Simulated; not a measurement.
# WN: one change and its effect

System: WN (P-6m2, 2 atoms in the cell).
Method of run A: DFT LDA, scalar-relativistic, plane waves, PAW, no spin polarisation.

The structure derives from an entry of the Crystallography Open Database. Text and figures count atoms from 1; the logs count them from 0 in places.

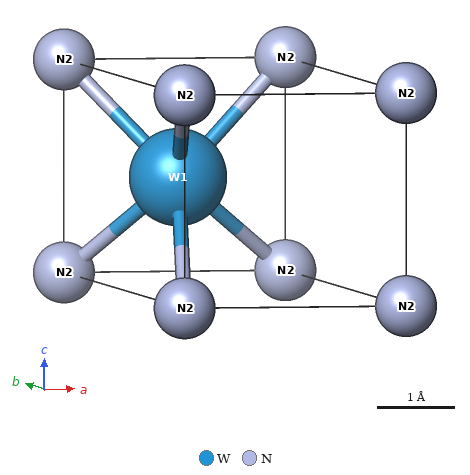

The structure (ball-and-stick view of the cell of the calculation, seen at an oblique angle; atoms are numbered from 1 in the order of the input).

The input, run A:
```yaml
crystal:
  lattice:
    - [2.8899985204, 0.0, 0.0]
    - [-1.4449992602, 2.5028121356, 0.0]
    - [0.0, 0.0, 2.83]
  atoms:
    - { symbol: W, position: [0.3333333333, 0.6666666667, 0.5] }
    - { symbol: "N", position: [0.0, 0.0, 0.0] }
basis:
  ecutwfc: 420
kpoints:
  mp_grid: { grid: [21, 21, 18] }
hamiltonian:
  xc: lda
scf:
  occupations: { method: gaussian, width: 0.15 }
output:
  forces: true
  stress: true
  eigenvalues: true
```

Hardware: 1 thread of an Arm (aarch64) CPU, shared host.

Output, shortened to warnings, some set-up lines, iterations and results (run A):
```
Basis set: ecut = 420 eV, 405 PW (Γ)
Symmetry: 12 space group operations
k-points: 480 of 7938 (time reversal used)
Initial density: superposition of atomic densities (neutral atoms: chi_scale 0, normalization atom), corrected by the library's trained network
[...]
SCF iter   1: F=—  HF=-10504.399817 eV  |F-HF|=—  |Δ(HF+E_count)|=         —  Δρ=2.70e-2  dr2=1.57e-1  ethr=1.77e-3  ⟨swp⟩=5.1  Hψ=32016  notcnv=0
SCF iter   2: F=—  HF=-10504.381069 eV  |F-HF|=—  |Δ(HF+E_count)|=   1.87e-2  Δρ=1.81e-2  dr2=7.72e-2  ethr=8.24e-4  ⟨swp⟩=1.0  Hψ=10560  notcnv=0
SCF iter   3: F=—  HF=-10504.362806 eV  |F-HF|=—  |Δ(HF+E_count)|=   1.83e-2  Δρ=1.71e-3  dr2=3.31e-4  ethr=4.06e-4  ⟨swp⟩=2.4  Hψ=9928  notcnv=0  defer=3
SCF iter   4: F=—  HF=-10504.362665 eV  |F-HF|=—  |Δ(HF+E_count)|=   1.41e-4  Δρ=3.73e-4  dr2=2.90e-5  ethr=1.74e-6  ⟨swp⟩=2.2  Hψ=10549  notcnv=0  defer=3
SCF iter   5: F=—  HF=-10504.362651 eV  |F-HF|=—  |Δ(HF+E_count)|=   1.37e-5  Δρ=4.12e-5  dr2=1.49e-7  ethr=1.52e-7  ⟨swp⟩=2.1  Hψ=10521  notcnv=0  defer=3
SCF iter   6: F=-10504.362651 eV  HF=-10504.362651 eV  |F-HF|=7.97e-9  |Δ(HF+E_count)|=   1.65e-8  Δρ=8.67e-6  dr2=1.21e-8  ethr=5.26e-10  ⟨swp⟩=7.7  Hψ=33039  notcnv=0
SCF 1 converged in 6 iterations: F = -10504.362651 eV  dr2 = 1.21e-8
SCF converged after 6 iterations
Free energy (F): -10504.362651 eV
Harris-Foulkes:  -10504.362651 eV  (|F-HF|=7.97e-9)
Internal energy: -10504.350852 eV  (E = F + TS)
E sigma→0 (E₀):  -10504.356752 eV
Entropy (-TS):   -0.011800 eV (-5.900 meV/atom)
Fermi energy:    22.566892 eV
--- Per-component energies (eV) ---
  E_band       = -50.097633
  E_kinetic    = 584.534939
  E_local      = -707.191898  (includes V_loc(G=0)·N_el)
  E_nonlocal   = 52.660171
  E_hartree    = 243.207244
  E_xc         = -325.419272
  E_vxc        = -316.088755  (∫ρ·V_xc dr)
  E_paw        = -8427.751464  (= ΣΔE_a)
  E_vpaw       = -150.428649  (= ΣTr[D̂ρ^β])
  E_aug_tail   = 0.000021  (compensation charges beyond the density's cutoff)
  E_ewald      = -1924.753788
  E_core_change = 0.363197  (= ΣΔE_core)
  E_smearing   = -0.011800  (= −TS)
  E_closure    = 0.000000  (closes the sum)
  Σ components = -10504.362651   (vs F -10504.362651, Δ=0.00e0)
--- Forces (eV/Å), atoms counted from 1 ---
  atom   1  W      0.00000000     0.00000000     0.00000000
  atom   2  N      0.00000000     0.00000000     0.00000000
  max |Σ_I F_I| component: 4.63e-16 eV/Å
--- Stress (GPa, compression-positive) ---
      -16.023266       0.000000      -0.000000
        0.000000     -16.023266      -0.000000
       -0.000000      -0.000000      -5.187285
  P = ⅓ Tr σ = -12.4113 GPa (-124.113 kbar)
```

The input of run B differs as follows (lines with − go, lines with + come):
```diff
-  mp_grid: { grid: [21, 21, 18] }
+  mp_grid: { grid: [18, 18, 16] }
```

What does this change do to the results?

The free energy of run B is 0.33 meV per atom lower, which measures how much it depends on this numerical setting. The number of SCF iterations is the same. The irreducible k-points go from 480 to 333.

Output, shortened to warnings, some set-up lines, iterations and results (run B):
```
Basis set: ecut = 420 eV, 405 PW (Γ)
Symmetry: 12 space group operations
k-points: 333 of 5184 (time reversal used)
Initial density: superposition of atomic densities (neutral atoms: chi_scale 0, normalization atom), corrected by the library's trained network
[...]
SCF iter   1: F=—  HF=-10504.401060 eV  |F-HF|=—  |Δ(HF+E_count)|=         —  Δρ=2.73e-2  dr2=1.59e-1  ethr=1.77e-3  ⟨swp⟩=5.0  Hψ=22257  notcnv=0
SCF iter   2: F=—  HF=-10504.381965 eV  |F-HF|=—  |Δ(HF+E_count)|=   1.91e-2  Δρ=1.82e-2  dr2=7.80e-2  ethr=8.35e-4  ⟨swp⟩=1.0  Hψ=7327  notcnv=0
SCF iter   3: F=—  HF=-10504.363474 eV  |F-HF|=—  |Δ(HF+E_count)|=   1.85e-2  Δρ=1.73e-3  dr2=3.34e-4  ethr=4.10e-4  ⟨swp⟩=2.4  Hψ=6847  notcnv=0
SCF iter   4: F=—  HF=-10504.363328 eV  |F-HF|=—  |Δ(HF+E_count)|=   1.47e-4  Δρ=3.84e-4  dr2=3.07e-5  ethr=1.76e-6  ⟨swp⟩=2.2  Hψ=7324  notcnv=0
SCF iter   5: F=—  HF=-10504.363313 eV  |F-HF|=—  |Δ(HF+E_count)|=   1.48e-5  Δρ=4.23e-5  dr2=1.71e-7  ethr=1.62e-7  ⟨swp⟩=2.1  Hψ=7300  notcnv=0  defer=1
SCF iter   6: F=-10504.363313 eV  HF=-10504.363313 eV  |F-HF|=8.31e-9  |Δ(HF+E_count)|=   2.64e-8  Δρ=8.80e-6  dr2=1.25e-8  ethr=5.26e-10  ⟨swp⟩=7.7  Hψ=22916  notcnv=0
SCF 1 converged in 6 iterations: F = -10504.363313 eV  dr2 = 1.25e-8
SCF converged after 6 iterations
Free energy (F): -10504.363313 eV
Harris-Foulkes:  -10504.363313 eV  (|F-HF|=8.31e-9)
Internal energy: -10504.352393 eV  (E = F + TS)
E sigma→0 (E₀):  -10504.357853 eV
Entropy (-TS):   -0.010919 eV (-5.460 meV/atom)
Fermi energy:    22.567910 eV
--- Per-component energies (eV) ---
  E_band       = -50.083226
  E_kinetic    = 584.539590
  E_local      = -707.216766  (includes V_loc(G=0)·N_el)
  E_nonlocal   = 52.664815
  E_hartree    = 243.223893
  E_xc         = -325.419416
  E_vxc        = -316.088884  (∫ρ·V_xc dr)
  E_paw        = -8427.753940  (= ΣΔE_a)
  E_vpaw       = -150.431844  (= ΣTr[D̂ρ^β])
  E_aug_tail   = 0.000021  (compensation charges beyond the density's cutoff)
  E_ewald      = -1924.753788
  E_core_change = 0.363197  (= ΣΔE_core)
  E_smearing   = -0.010919  (= −TS)
  E_closure    = 0.000000  (closes the sum)
  Σ components = -10504.363313   (vs F -10504.363313, Δ=0.00e0)
--- Forces (eV/Å), atoms counted from 1 ---
  atom   1  W      0.00000000     0.00000000     0.00000000
  atom   2  N      0.00000000     0.00000000     0.00000000
  max |Σ_I F_I| component: 3.52e-16 eV/Å
--- Stress (GPa, compression-positive) ---
      -16.047066       0.000000      -0.000000
        0.000000     -16.047066      -0.000000
       -0.000000      -0.000000      -5.180267
  P = ⅓ Tr σ = -12.4248 GPa (-124.248 kbar)
```

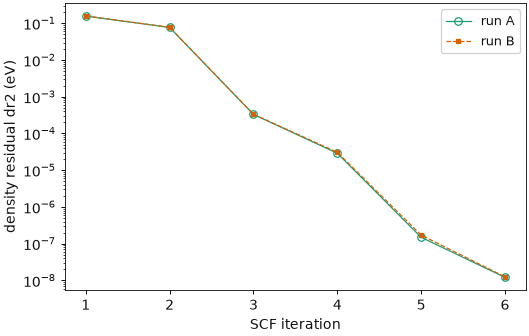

Convergence of the two runs: density residual dr2 against the SCF iteration. Run A takes 6 iterations in all, and run B takes 6.

The two runs side by side:

| quantity | run A | run B |
| --- | --- | --- |
| outcome | converged | converged |
| free energy per atom (eV) | −5252.1813 | −5252.1817 |
| energy per atom, smearing taken to zero (eV) | −5252.1784 | −5252.1789 |
| gap on the mesh (eV) | 0.00 | 0.00 |
| pressure (GPa) | −12.41 | −12.42 |
| largest force (eV/Å) | 0.000 | 0.000 |
| SCF iterations | 6 | 6 |
| irreducible k-points | 480 | 333 |
| plane waves at Γ | 405 | 405 |
| wall time (shared host) | 14 s | 9.4 s |

For both runs: Spin–orbit coupling is left out, which matters for W. The cell holds an odd number of electrons but the run has no spin polarisation.
